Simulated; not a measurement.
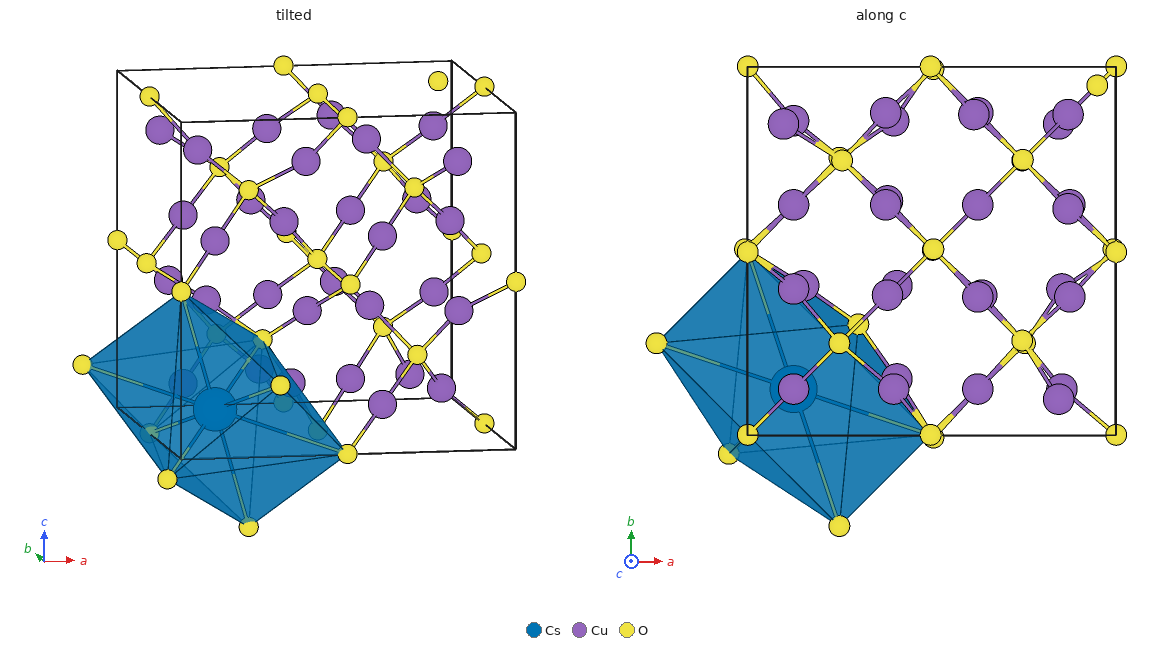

The crystal in a polyhedral representation, seen slightly off an axis and along the c axis. The frame is the simulation cell; atoms at its boundary are shown with their periodic copies. A few atoms beyond the faces are included.

The bonds drawn are Cs–O up to 4.03 Å, Cu–O up to 2.31 Å (cut-off distances).

The composition is CsCu31O16.

Describe the coordination of Cu.

Two O. Some metal-metal contacts may not be counted.

How far does the bonding extend?

The bonds build a three-dimensional framework.

The structure was taken from a structure as deposited in the Crystallography Open Database, repeated into a supercell with a point defect put in. The atoms were relaxed in a fixed cell with DFT, PBE, plane-wave PAW, scalar-relativistic.

At this level of theory the cell isn't at rest (compressed, at 8 GPa), so its distances can differ from those at equilibrium, the more so the softer the solid.

Run time: a run of the calculation behind this (48 atoms in its input) needed 5.2 min of wall time on 4 threads of Arm Neoverse V2, with a peak memory of 5.1 GiB. The host was shared, and the program was a development build.
